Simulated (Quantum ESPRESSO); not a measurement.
# A series of single points on Sn

System: Sn (I4/mmm, 1 atom in the cell).
Method: Kohn-Sham DFT of a periodic cell, PBEsol, GBRV 1.5 PBEsol, no spin polarisation (Quantum ESPRESSO 7.5).

The 7 runs differ only in the geometry, by an even scaling of the cell at fixed fractional positions. The structure derives from a Materials Project entry.

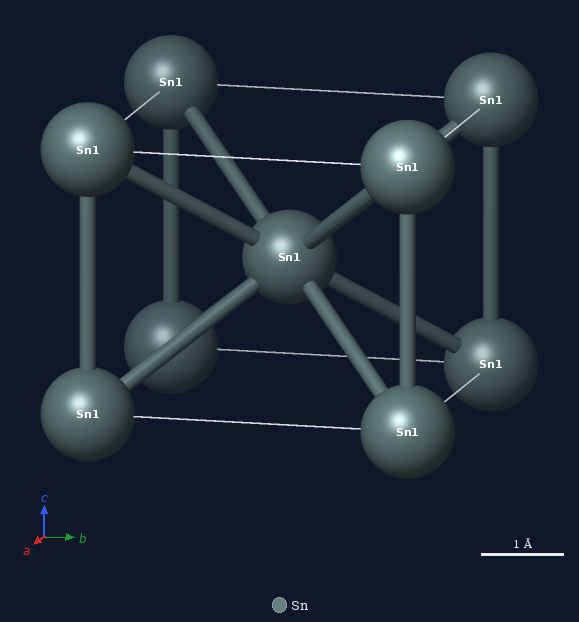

Figure 1. The structure of run 4 (ball-and-stick view of the cell 2 times as large as that of the calculation, set on its symmetry axes, seen slightly off an axis; atoms are numbered from 1 in the order of the input). An atom can appear more than once, as a periodic image.

## Input of run 4
```
&CONTROL
  calculation = 'scf'
  prefix = 'pwscf'
  outdir = './tmp'
  pseudo_dir = './pseudo'
  tstress = .true.
  disk_io = 'nowf'
/
&SYSTEM
  ibrav = 0
  nat = 1
  ntyp = 1
  ecutwfc = 68
  ecutrho = 544
  nbnd = 13
  occupations = 'smearing'
  smearing = 'fd'
  degauss = 0.00367493
/
&ELECTRONS
  conv_thr = 2d-10
  electron_maxstep = 120
  mixing_beta = 0.5
/
ATOMIC_SPECIES
Sn   118.7100 sn_pbesol_v1.4.uspp.F.UPF
CELL_PARAMETERS angstrom
  -2.0291894110    2.0291894110    1.6607599896
   2.0291894110   -2.0291894110    1.6607599896
   2.0291894110    2.0291894110   -1.6607599896
ATOMIC_POSITIONS crystal
Sn     0.0000000000    0.0000000000    0.0000000000
K_POINTS automatic
10 10 10 0 0 0
```

Command:
```bash
OMP_NUM_THREADS=1 mpirun -n 2 pw.x -nk 2 -in pw.in > pw.out
```

Run 3 differs from it as follows:
```diff
-  -2.0291894110    2.0291894110    1.6607599896
-   2.0291894110   -2.0291894110    1.6607599896
-   2.0291894110    2.0291894110   -1.6607599896
+  -2.0155702798    2.0155702798    1.6496136136
+   2.0155702798   -2.0155702798    1.6496136136
+   2.0155702798    2.0155702798   -1.6496136136
```

## Results, with one run withheld

| run | volume per atom (Å³) | free energy per atom, from the lowest run given (meV) | pressure (GPa) |
| --- | --- | --- | --- |
| 1 | 25.712 | 2.34 | 1.09 |
| 2 | 26.259 | 0.00 | −0.14 |
| 3 | 26.806 | ? | ? |
| 4 | 27.353 | 6.74 | −2.18 |
| 5 | 27.901 | 14.91 | −3.02 |
| 6 | 28.448 | 25.78 | −3.75 |
| 7 | 28.995 | 39.04 | −4.42 |

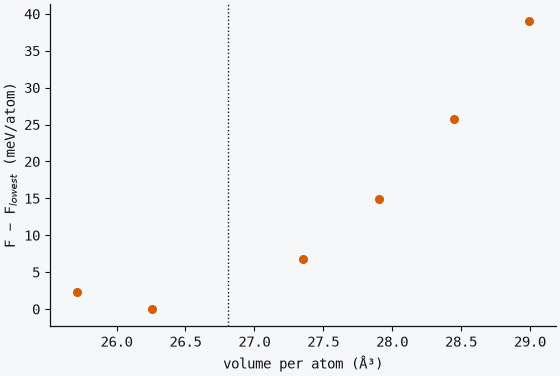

Figure 2. Free energy per atom of the runs given; the dotted line marks run 3.

Fit the runs given and predict run 3.

A cubic polynomial in V^(−2/3) (the Birch–Murnaghan form), fitted to the 6 runs given, misses them by at most 0.01 meV per atom. With x = V^(−2/3) − 0.11002 Å⁻², it reads F = 7.3493 − 4764.1 x + 7.6036e+05 x² + 3.7571e+06 x³ (meV per atom). At run 3 it gives 1.63 meV per atom, and the run itself gives 1.64. The slope of the fit gives a pressure −dF/dV of −1.01 GPa there, and the run prints −1.23 GPa. The two needn't agree exactly: the fit is approximate, and the printed stress carries an error of its own. The fit has its minimum at 26.297 Å³ per atom, where V d²F/dV² gives 55 GPa. Cell shape and fractional positions are held, so this is the stiffness under even scaling; the relaxed bulk modulus wasn't computed.

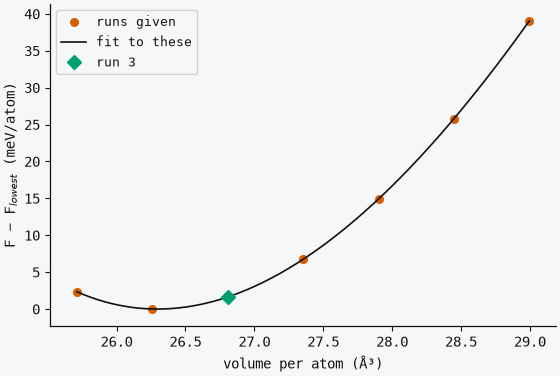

Figure 3. The fit and the withheld run.

## Some lines of the output (run 3)
```
[...]
     number of k points=   102  Fermi-Dirac smearing, width (Ry)=  0.0037
     total energy              =    -158.64535542 Ry
     total energy              =    -158.91665911 Ry
     total energy              =    -158.91794906 Ry
     total energy              =    -158.91831704 Ry
     total energy              =    -158.91842951 Ry
     total energy              =    -158.91842493 Ry
     total energy              =    -158.91842732 Ry
     total energy              =    -158.91842735 Ry
     the Fermi energy is    10.8491 ev
!    total energy              =    -158.91842735 Ry
     The total energy is F=E-TS. E is the sum of the following terms:
     Computing stress (Cartesian axis) and pressure
          total   stress  (Ry/bohr**3)                   (kbar)     P=      -12.30
```

Time and hardware: 7 timed runs behind this (PBEsol single point) took 24 to 37 s of wall time each (median 32 s), on 2 MPI ranks of Intel Xeon at 2.7 GHz. The hosts were shared with other jobs, which can slow a run.
